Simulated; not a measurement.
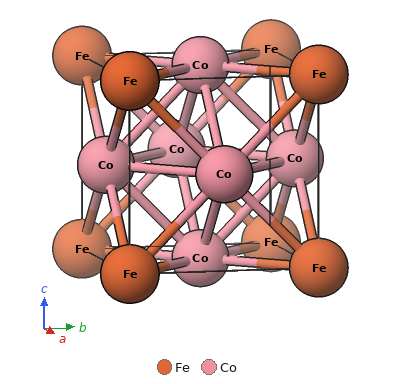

The structure above is drawn in ball-and-stick style and viewed slightly off an axis. The lines enclose the conventional unit cell; boundary atoms appear with their images.

Cell parameters: a = 3.659 Å, b = 3.659 Å, c = 3.659 Å, α = 90.00°, β = 90.00°, γ = 90.00°.

Q: Which compound is drawn?

A: FeCo3. The cell holds 1 Fe, 3 Co, counting shared atoms by their share.

Q: Give the space group.

A: Pm-3m (No. 221), with Fe on 1a and Co on 3c.

Q: Structure type?

A: Cu₃Au (L1₂) type.

Q: Is the bonded network molecular, chain-like, layered or three-dimensional?

A: The bonds build a three-dimensional framework.

It goes back to a structure listed in the Materials Project. The cell was then strained or its atoms displaced on purpose. The program was used for an electronic-structure calculation on it.

At this level of theory the cell isn't at rest (stretched, at -15 GPa), so its distances can differ from those at equilibrium, the more so the softer the solid.

Timing: the PBE single point behind this (4 atoms in its input) took 40 s on one thread of Intel Xeon Platinum 8259CL (Skylake/Cascade Lake), with a peak memory of 0.67 GiB. The host was shared with other jobs. The program was a development build.
